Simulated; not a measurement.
# Band-structure calculation, with input and output: W

System: W (1 atom in the cell).
Method: DFT, PBEsol, all-electron LAPW, scalar-relativistic, no spin polarisation.

The structure derives from an entry of the Crystallography Open Database. It belongs to a series of runs on one base structure; here: functional pbesol.

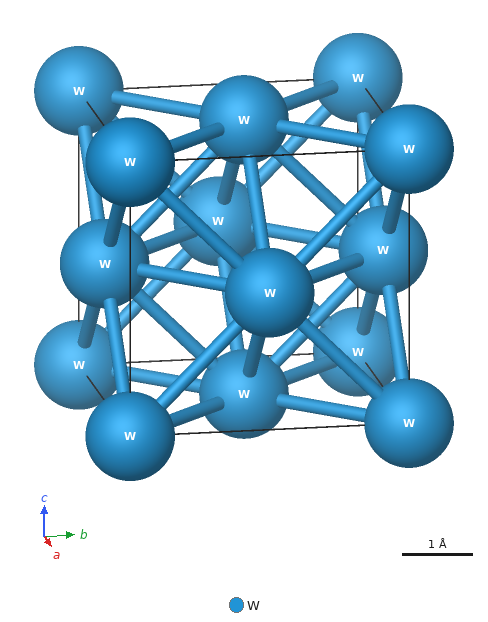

The structure (ball-and-stick view of the cell 4 times as large as that of the calculation, set on its symmetry axes, seen slightly off an axis). An atom can appear more than once, as a periodic image.

## The input
```yaml
crystal:
  lattice:
    - [0.0, 2.03, 2.03]
    - [2.03, 0.0, 2.03]
    - [2.03, 2.03, 0.0]
  atoms:
    - { symbol: W, position: [0.0, 0.0, 0.0] }
kpoints:
  mp_grid: { grid: [14, 14, 14] }
  band_path:
    path:
      - [0.0, 0.0, 0.0]
      - [0.5, 0.0, 0.5]
      - [0.625, 0.25, 0.625]
      - [0.375, 0.375, 0.75]
      - [0.0, 0.0, 0.0]
      - [0.5, 0.5, 0.5]
      - [0.5, 0.25, 0.75]
      - [0.5, 0.0, 0.5]
    npoints: 5
scf:
  occupations: { method: fermi_dirac, width: 0.05 }
hamiltonian:
  xc: pbesol
  pseudopotentials: { kind: all_electron, lapw: { basis_error: 0.00025 } }
output:
  forces: true
  stress: true
  eigenvalues: true
```

Hardware: 1 thread of Arm Neoverse V1, 24 GiB of memory available, shared host.

Run as:
```bash
dft run input.yaml --threads 1 --pin off --max-ram 2048MiB --backend cpu --events-out ev --progress --plain --runs-dir out
```

## Output
```
LAPW: plane waves up to 8.796 Å⁻¹, error target 2.5e-4 eV per atom; small_component_spin mean_spin; W in spheres of 1.435 Å, 44 of its electrons in bands, Dirac shells [] (how accurate: hamiltonian.pseudopotentials.lapw.basis_error, Limitations)
Engine: dft, aarch64-unknown-linux-gnu
Pseudopotentials: kind: all_electron
Pseudopotential: W, LAPW, valence charge 44, lapw/all_electron/scalar/gaussian/W, Koelling and Harmon's equation, gaussian nucleus
Functional definition: PBEsol
  exchange = pbesol_x
  correlation = pbesol_c
Crystal: 1 atoms, lattice volume = 16.731 Å³
Basis set: ecut = 294.77031244755113 eV, 181 PW (Γ), exchange–correlation at level 2
Bands: 27, of which v1, the nominal top of the filled ones, is band 22 counted from 1 (21 counted from 0)
Symmetry: 48 space group operations
Space group: Fm-3m (ITA 225), of the structure as read, at distance tolerance 2.6e-5 Å
k-points: 104 of 2744
Non-local potential: W, projectors of the file, none
Initial density: superposition of atomic densities (chi_scale 0.1, normalization cell)
Initial wavefunctions: plane waves of lowest kinetic energy (no species holds an atomic orbital)
Functional: x = pbesol(κ = 0.804, μ = 0.12345679012345678), c = pbesol(β = 0.046)
iter 1 solved again at ethr=1.90e-4 eV; its pass at ethr=1.00e-1 eV (dr2=8.36e-2 eV) is discarded
SCF iter   1: F=—  HF=-439073.688826 eV  |F-HF|=—  |Δ(HF+E_count)|=         —  Δρ=3.09e-2  dr2=8.40e-2  ethr=1.90e-4  ⟨swp⟩=3.0  Hψ=17280  notcnv=0
preconditioner: auto → Kerker (q_TF=auto, 3.205 Å⁻¹)  [metal: Δε(μ)=0.019 eV  Ē_g=31.039 eV  σ=0.050 eV  W_gap=0.09  n_scr=14 (ndim 8)  ℏωp=46.3 eV  f_vac=0.000  D(μ)=1.30/eV (n_scr^D=14)]
SCF iter   2: F=—  HF=-439073.485304 eV  |F-HF|=—  |Δ(HF+E_count)|=   2.04e-1  Δρ=1.50e-2  dr2=2.42e-2  ethr=1.90e-4  ⟨swp⟩=2.0  Hψ=8758  notcnv=0
SCF iter   3: F=—  HF=-439073.469816 eV  |F-HF|=—  |Δ(HF+E_count)|=   1.55e-2  Δρ=9.70e-3  dr2=1.14e-2  ethr=5.51e-5  ⟨swp⟩=2.0  Hψ=8087  notcnv=0
SCF iter   4: F=—  HF=-439073.465825 eV  |F-HF|=—  |Δ(HF+E_count)|=         —  Δρ=5.62e-3  dr2=4.36e-3  ethr=2.59e-5  ⟨swp⟩=2.0  Hψ=8122  notcnv=0
the basis was enlarged: its passes take 1.4 MiB over the memory plan, 1 of 1 planned eigensolver slots
iter 5 solved again at ethr=8.24e-7 eV; its pass at ethr=9.91e-6 eV (dr2=3.63e-4 eV) is discarded
SCF iter   5: F=—  HF=-439073.465655 eV  |F-HF|=—  |Δ(HF+E_count)|=   1.71e-4  Δρ=1.47e-3  dr2=3.62e-4  ethr=8.24e-7  ⟨swp⟩=2.0  Hψ=13895  notcnv=0
SCF iter   6: F=—  HF=-439073.465676 eV  |F-HF|=—  |Δ(HF+E_count)|=   2.11e-5  Δρ=3.64e-4  dr2=2.01e-5  ethr=8.23e-7  ⟨swp⟩=2.0  Hψ=8261  notcnv=0
SCF iter   7: F=—  HF=-439073.465674 eV  |F-HF|=—  |Δ(HF+E_count)|=   1.23e-6  Δρ=1.02e-4  dr2=1.87e-6  ethr=4.56e-8  ⟨swp⟩=2.0  Hψ=8261  notcnv=0
SCF iter   8: F=-439073.465674 eV  HF=-439073.465674 eV  |F-HF|=2.71e-8  |Δ(HF+E_count)|=   3.58e-7  Δρ=2.42e-5  dr2=8.72e-8  ethr=4.25e-9  ⟨swp⟩=2.0  Hψ=8261  notcnv=0
SCF 1 converged in 8 iterations: F = -439073.465674 eV  dr2 = 8.72e-8
```

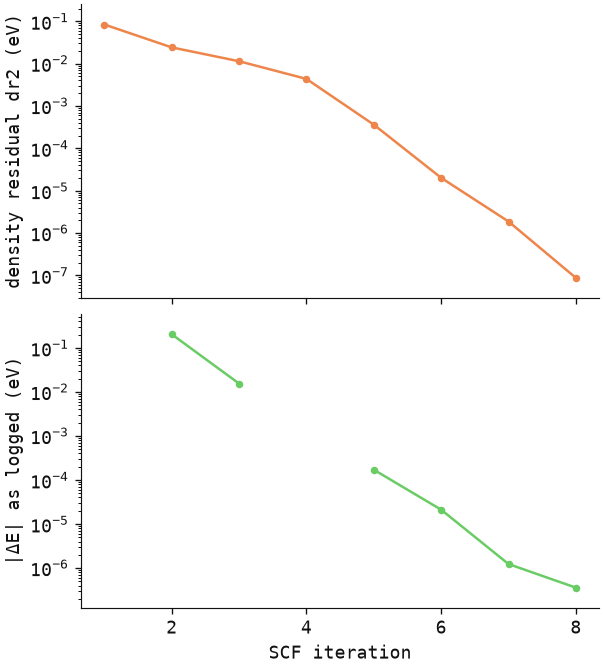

Convergence of the self-consistent field: density residual dr2 and size of the energy change against the SCF iteration. The residual falls at every step.

```
NSCF: frozen V_eff on 36 k-points
SCF converged after 8 iterations
Free energy (F): -439073.465674 eV
Harris-Foulkes:  -439073.465674 eV  (|F-HF|=2.71e-8)
Internal energy: -439073.455141 eV  (E = F + TS)
E sigma→0 (E₀):  -439073.460407 eV
Entropy (-TS):   -0.010533 eV (-10.533 meV/atom)
Fermi energy:    26.820468 eV
--- Per-component energies (eV) ---
  E_band       = -4425.099461
  E_kinetic    = 491692.431178
  E_xc         = -8702.904304
  E_electrostatic = -922062.982015  (all electrons and nuclei)
  E_smearing   = -0.010533  (= −TS)
  E_closure    = 0.000000  (closes the sum)
  E_atoms      = -439061.712185  (free atoms, spherical and without spin; not in F)
  Σ components = -439073.465674   (vs F -439073.465674, Δ=0.00e0)
  Basis errors (estimates in eV, not in F): energy 5.4e-5 per atom: plane waves 4.5e-5 (2.3e-5 summed), levels above the bands 2.5e-111, relativity 6.6e-9, radial functions 9.7e-6, core shells 5.2e-9; eigenvalues (radial functions only) 1.2e-6; not estimated: angular momenta, meshes, grids; target (lapw.basis_error) 2.5e-4; muffin-tin radii W 1.435 Å
--- Forces (eV/Å), atoms counted from 1 ---
  atom   1  W     -0.00000000     0.00000000     0.00000000
  max |Σ_I F_I| component: 2.17e-30 eV/Å
--- Stress (GPa, compression-positive) ---
      -12.519236      -0.000000      -0.000000
       -0.000000     -12.519236      -0.000000
       -0.000000      -0.000000     -12.519236
  P = ⅓ Tr σ = -12.5192 GPa (-125.192 kbar)
--- Band table (eV; the first three rows and the last of 104) ---
  k-point 0: bands = ["-390.3100", "-390.3100", "-390.3100", "-205.6102", "-205.6102", "-205.5878", "-205.5878", "-205.5878", "-46.7572", "-10.4469", "-10.4469", "-10.4469", "-0.9757", "-0.9757", "-0.9757", "-0.9605", "-0.9280", "-0.9280", "-0.9280", "17.9457", "26.2953", "26.2953", "26.2953", "29.3290", "29.3290", "39.6113", "44.6685"]
  k-point 1: bands = ["-390.3100", "-390.3100", "-390.3100", "-205.6102", "-205.6102", "-205.5878", "-205.5878", "-205.5878", "-46.7524", "-10.5040", "-10.4542", "-10.4542", "-0.9760", "-0.9747", "-0.9747", "-0.9592", "-0.9298", "-0.9298", "-0.9279", "18.1648", "26.1303", "26.3972", "26.3972", "29.2389", "29.2389", "40.0437", "43.7423"]
  k-point 2: bands = ["-390.3100", "-390.3100", "-390.3100", "-205.6102", "-205.6102", "-205.5878", "-205.5878", "-205.5878", "-46.7388", "-10.6617", "-10.4747", "-10.4747", "-0.9769", "-0.9721", "-0.9721", "-0.9552", "-0.9349", "-0.9349", "-0.9277", "18.7832", "25.7432", "26.6314", "26.6314", "29.0850", "29.0850", "41.0353", "42.3605"]
  k-point 103: bands = ["-390.3100", "-390.3100", "-390.3100", "-205.6102", "-205.6102", "-205.5878", "-205.5878", "-205.5878", "-46.6267", "-11.2261", "-11.0879", "-10.8536", "-0.9638", "-0.9604", "-0.9604", "-0.9595", "-0.9584", "-0.9563", "-0.9239", "23.0695", "24.2544", "25.5623", "28.2932", "32.4809", "36.7579", "36.7669", "37.7810"]
```

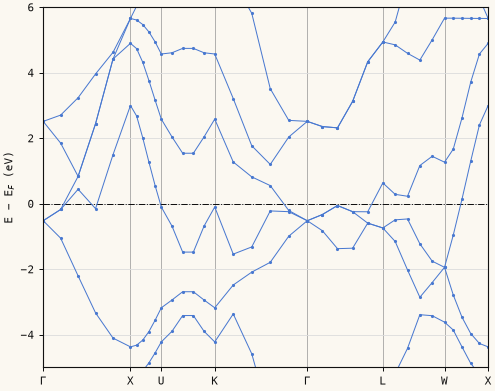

Band structure along Γ–X–U–K–Γ–L–W–X, with energies from the Fermi level. Bands cross the Fermi level: a metal at this level of theory.

## Summary

```csv
quantity,value
outcome,converged
space group (tolerance 0.01 Å),Fm-3m (225)
electrons in bands,44
free energy,−439073.4657 eV
Fermi energy,26.820 eV
pressure,−12.52 GPa
electronic character,metal
largest force (length of the vector),under 0.001 eV/Å
wall time,22 s
peak memory,0.36 GiB
```

Spin–orbit coupling is left out, which matters for W. The cell is under a tension of 12.5 GPa at this level, so it is not at its volume of zero pressure.
